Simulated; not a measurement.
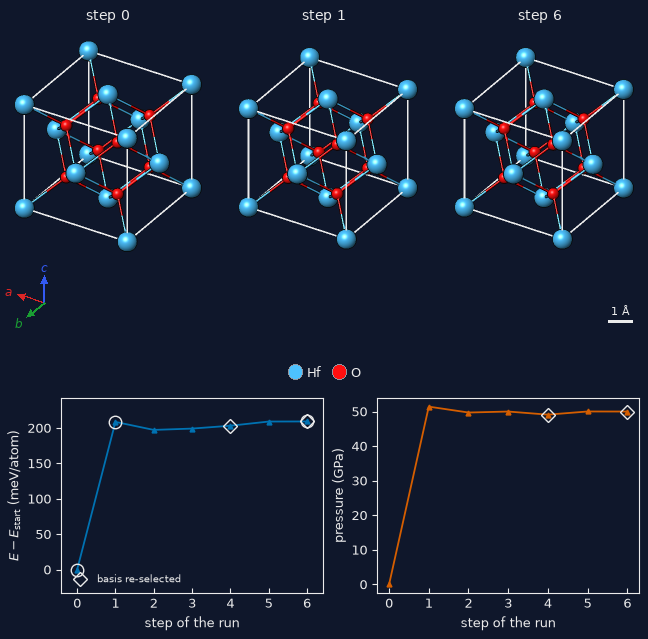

Frames of a relaxation of a crystal of HfO₂ (set up in Fm-3m), marked on the history of the run. Style: ball-and-stick. Shown: the conventional cell (4 times the calculation's cell), from a free direction. Lengths and directions refer to the drawn axes.

Case: relaxed at 50 GPa.

Theory: DFT PBE, scalar-relativistic, plane waves, PAW. (plane-wave cutoff 420 eV; k-point mesh 8 × 8 × 8; occupations fixed; target pressure 50 GPa; no spin polarisation; cell and atoms relaxed; force threshold 0.001 eV/Å; at most 60 steps)

### What happens along the run?

The atoms keep their places relative to the cell (all moves are under 0.005 Å). The volume changes by −13.8 %, with a = b = c 5.098 → 4.851 Å (−4.8 %). Some distances before and after: Hf–Hf 3.605 → 3.430 Å, Hf–O 2.207 → 2.101 Å. The space group stays Fm-3m (No. 225). The energy rises by 209 meV per atom in 4 accepted moves (6 points after the start). With the target pressure of 50 GPa, the enthalpy E + pV changes by −267 meV per atom. All forces vanish by symmetry, so only the cell relaxes. The pressure goes from −0.01 to 50.00 GPa. At 2 points the geometry stayed and the basis and grid were re-selected for the new cell (energy shift of 4.0 meV per atom at most each time). Energy changes below include the shifts from bases selected anew. From step 0 to 1: volume −13.9 %, energy +209 meV per atom. From step 1 to 6: volume +0.1 %, energy +0.6 meV per atom.

Cost: the PBE cell relaxation behind this (3 atoms in its input) took 10 s of wall time on one thread of Arm Neoverse V1, with a peak memory of 0.31 GiB. Command: `dft run input.yaml --threads 1 --pin off --max-ram 3072MiB --backend cpu --events-out ev --progress --plain --runs-dir out`. The host was shared, and the program was a development build.
